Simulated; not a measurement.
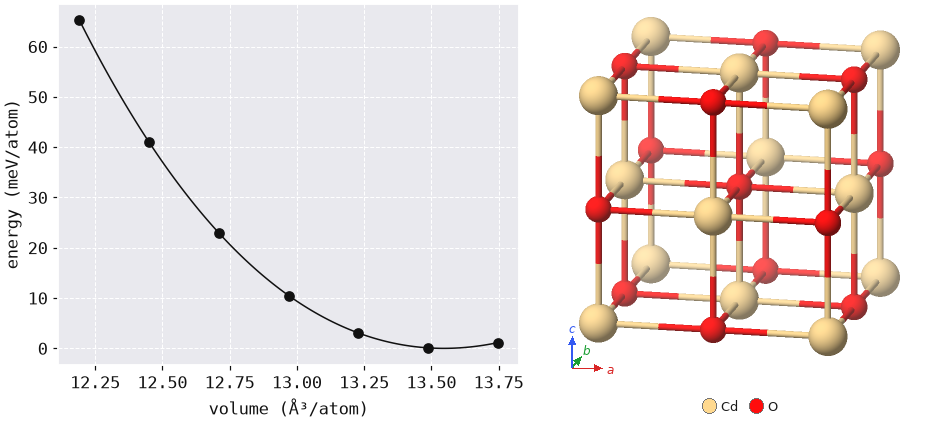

The plot gives the computed energy against volume for CdO, space group Fm-3m (No. 225). The conventional cell is drawn beside the plot.

The given structure:
```yaml
crystal:
  lattice:
    - [0.00000, 2.34950, 2.34950]
    - [2.34950, 0.00000, 2.34950]
    - [2.34950, 2.34950, 0.00000]
  atoms:
    - { symbol: Cd, position: [0.00000, 0.00000, 0.00000] }
    - { symbol: O, position: [0.50000, 0.50000, 0.50000] }
```

Calculation: all-electron LAPW DFT, no spin polarisation; energies at scaled volumes of the given cell, shape and fractions fixed, counted from the fit's minimum, third-order Birch-Murnaghan fit. Level: PBE.

k mesh 10×10×10; occupations Fermi–Dirac; smearing width 0.05 eV; potentials all electron LAPW, scalar relativistic; program settings basis error eV/atom 0.0005.

This calculation gives: equilibrium volume 13.55 Å³/atom and bulk modulus 126 GPa.

Now O is replaced by S on all its sites, which gives CdS in the same structure. The second calculation uses k mesh 8×8×8. What happens?

The equilibrium volume rises from 13.55 to 20.74 Å³/atom (+53 %) and the bulk modulus falls from 126 to 72 GPa (−43 %).

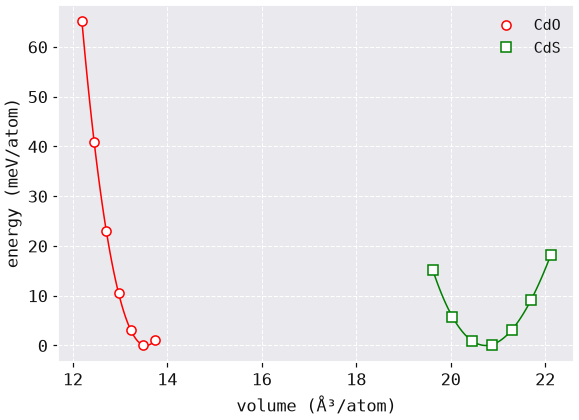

The two results together.

V0 and the bulk modulus come from third-order Birch–Murnaghan fits.

Cost: of two timed runs behind this (PBE equation of state; inputs of 2 atoms), the shorter took 34 s of wall time and the longer 35 s, on one thread of AMD EPYC 9R45 (Zen 5) or Arm Neoverse V2. The hosts were shared with other jobs. The program was a development build.
